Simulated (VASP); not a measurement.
System: zincblende SiC, space group F-43m (No. 216), 2 atoms in the primitive cell.

```cif
data_structure
_symmetry_space_group_name_H-M 'F-43m'
_symmetry_Int_Tables_number 216
_cell_length_a 4.3582
_cell_length_b 4.3582
_cell_length_c 4.3582
_cell_angle_alpha 90.000
_cell_angle_beta 90.000
_cell_angle_gamma 90.000
_cell_volume 82.78
loop_
_atom_site_label
_atom_site_type_symbol
_atom_site_symmetry_multiplicity
_atom_site_Wyckoff_symbol
_atom_site_fract_x
_atom_site_fract_y
_atom_site_fract_z
_atom_site_occupancy
Si1 Si 4 c 0.25000 0.25000 0.25000 1
C1 C 4 a 0.00000 0.00000 0.00000 1
```

VASP 6.6.1; r2SCAN, VASP PAW PBE potentials, release 64 (Si, C), no spin polarisation, no spin-orbit coupling, 10×10×10 k mesh, 520 eV cutoff, Gaussian smearing of 0.02 eV.

What does the calculation give for the electronic structure? The path is Γ–X–W–K–Γ–L–U–W–L–K|U–X.

The material is gapped. The gap along this path is 1.73 eV and indirect, from the valence-band top at Γ to the conduction-band bottom at X; the smallest direct gap is 5.06 eV, at X. Three bands meet at the valence-band top at Γ: it is triply degenerate (spin aside). The top valence band spans 4.8 eV and the lowest conduction band 6.0 eV. The direct gaps are 10.54 eV at W, 5.06 eV at X and 6.26 eV at U.

The PAW data sets were made with another functional. LDA, GGA and most meta-GGA functionals understate gaps. The cell was derived from a database entry in an earlier step, so it needn't be the measured one.

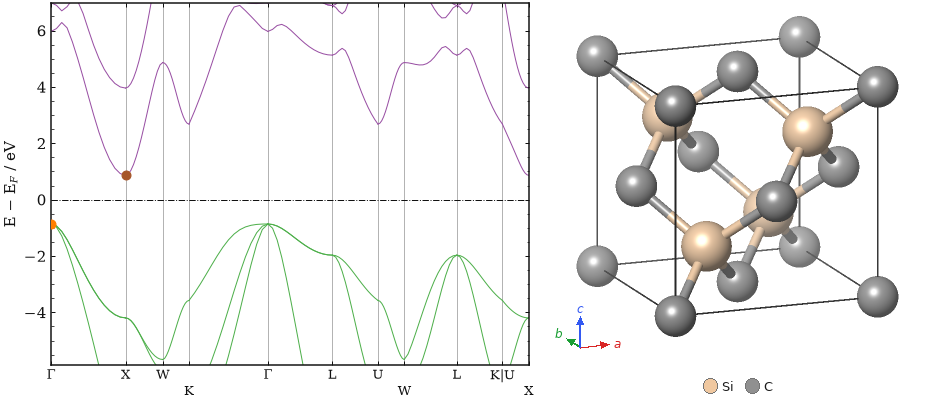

Band structure, beside the structure. Energies are counted from the Fermi level, put mid-gap where there is a gap.

The r2SCAN band structure behind this (2 atoms in its input) needed 34 s of wall time on one MPI rank of Intel Xeon 6975P-C (Granite Rapids). The command was `mpirun -np 1 vasp_std > vasp.out`. The host was shared, so the time is rough.
